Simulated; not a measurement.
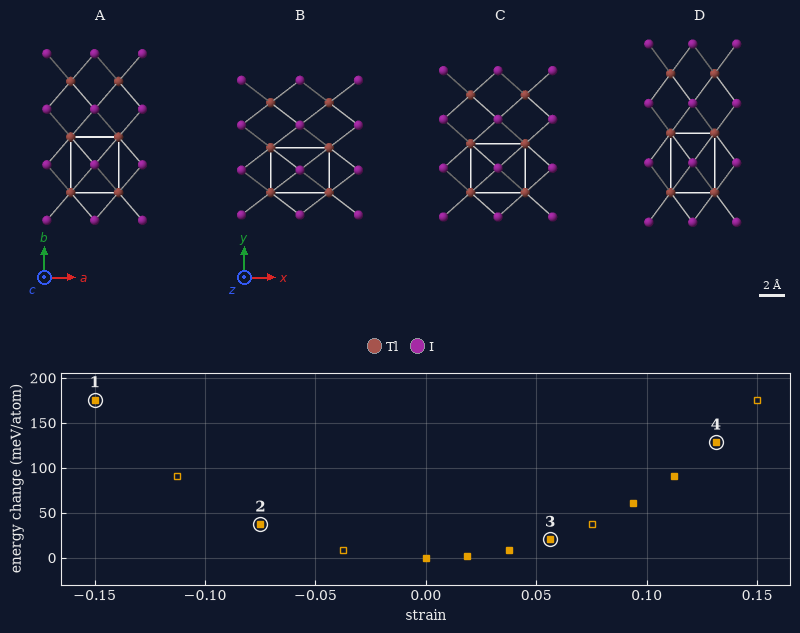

Solid TlI (Pm-3m): the cell is strained along x and oppositely along y, with the atoms kept at their fractional coordinates. x, y and z are the Cartesian axes of the input. The frames are shuffled; the numbered points of the plot belong to them. Hollow markers are points alike by symmetry, not computed again. A ball-and-stick model of the cell of the calculation, repeated 1 × 2 × 2 with one cell outlined, seen along the c axis.

Level of theory: DFT r2SCAN, scalar-relativistic, plane waves, PAW. Settings: plane-wave cutoff 500 eV; k-point mesh 6 × 6 × 6; occupations gaussian; smearing width 0.05 eV; no spin polarisation. Energies (free energies at the smearing named) are counted from the cell as listed in its source, which wasn't relaxed.

Which frame belongs to which numbered point?

Point 1 is frame D (the strain −0.15, 175.8 meV/atom); 2 is frame A (the strain −0.075, 37.5 meV/atom); 3 is frame C (the strain 0.0562, 20.6 meV/atom); 4 is frame B (the strain 0.1312, 128.7 meV/atom). Of the computed points the lowest is at the strain 0.00, 0.0 meV/atom. The end points stand at 175.8 meV/atom (−0.15) and 175.8 meV/atom (0.15). The unrelaxed reference is under a pressure of 0.7 GPa. The distortion takes the space group from Pm-3m to Pmmm. At the strain −0.15 the cell of the drawing goes a 4.198 → 3.568 Å, b 4.198 → 4.828 Å. The band gap on the mesh, 1.96 eV in the reference, closes at −0.15.

Run times: 9 of the runs behind this (r2SCAN single point; inputs of 2 atoms) took 4.6 to 16 s of wall time each (median 13 s), on one thread of Arm Neoverse V1. Launch command: `dft run input.yaml --threads 1 --pin off --max-ram 2560MiB --backend cpu --events-out ev --progress --plain --runs-dir out`. The hosts were shared with other jobs. The program was a development build.
